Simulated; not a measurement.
Input file:

```
crystal:
  lattice:
    - [0.0, 2.83244254, 2.83244254]
    - [2.83244254, 0.0, 2.83244254]
    - [2.83244254, 2.83244254, 0.0]
  atoms:
    - { symbol: Zn, position: [0.0, 0.0, 0.0] }
    - { symbol: Se, position: [0.25, 0.25, 0.25] }
basis:
  ecutwfc: 420
kpoints:
  mp_grid: { grid: [8, 8, 8] }
hamiltonian:
  xc: lda
scf:
  occupations: { method: gaussian, width: 0.02 }
output:
  forces: true
  stress: true
  eigenvalues: true
  write_density: true
  write_potential: true
  elf: true
  volumetric_format: npy
relax:
  adjacent_minimum: "off"
  f_tol: 0.005
  max_steps: 80
  cell: { stress_tol: 0.05 }
```

Run with:

```sh
dft run input.yaml --threads 4 --pin off --max-ram 8192MiB --backend cpu --events-out ev --progress --plain --runs-dir out
```

Below, planes, directions and counts refer to the conventional cell (a = 5.57 Å, b = 5.57 Å, c = 5.57 Å, α = 90.00°, β = 90.00°, γ = 90.00°).

The fields are those of the relaxed geometry.

Space group F-43m; a cell that goes back to a database of computed crystals (as listed there, or changed since), not necessarily the ambient phase.

The calculation used DFT LDA, scalar-relativistic, plane waves, PAW.

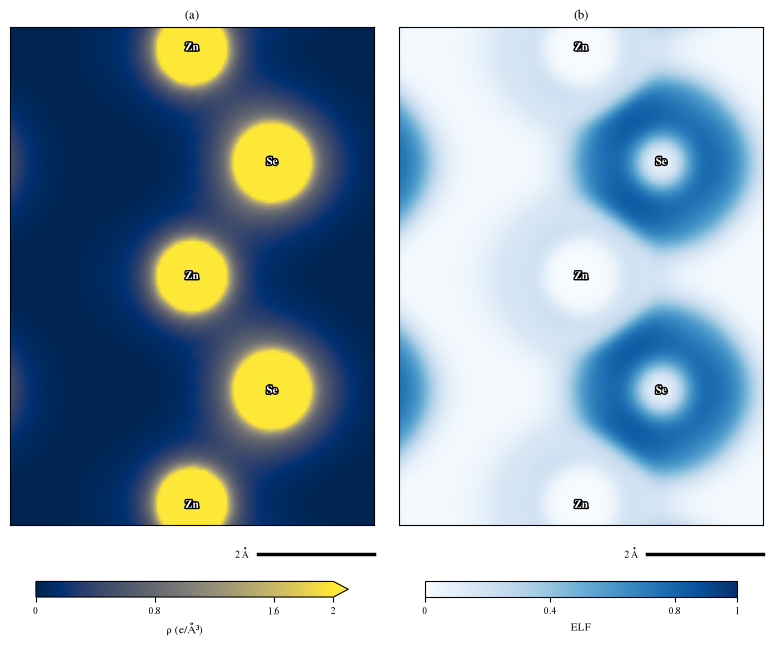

ZnSe. (a) valence charge density (pseudo); (b) ELF on the (110) plane of the conventional cell.

The density is the valence pseudo-density of a PAW calculation; it isn't the true density close to the nuclei.

What does the map show?

Answer. The section cuts through Zn and Se sites.
Zn–Se (2.41 Å): the density is about 0.5 e/Å³ at the midpoint; the ELF is about 0.60 at the midpoint.
Between the atoms the lowest density in this plane is 0.02 e/Å³.

Does the calculation make it a metal, or give it a gap?

Answer. It is gapped, with a Kohn–Sham gap of 1.2 eV on the k-point mesh, an upper bound to the gap of this method.

The LDA cell relaxation behind this (2 atoms in its input) took 6.6 s of wall time on 4 threads of Intel Xeon at 2.7 GHz, with a peak memory of 0.39 GiB. The host was shared, so the time is rough. The program was a development build.
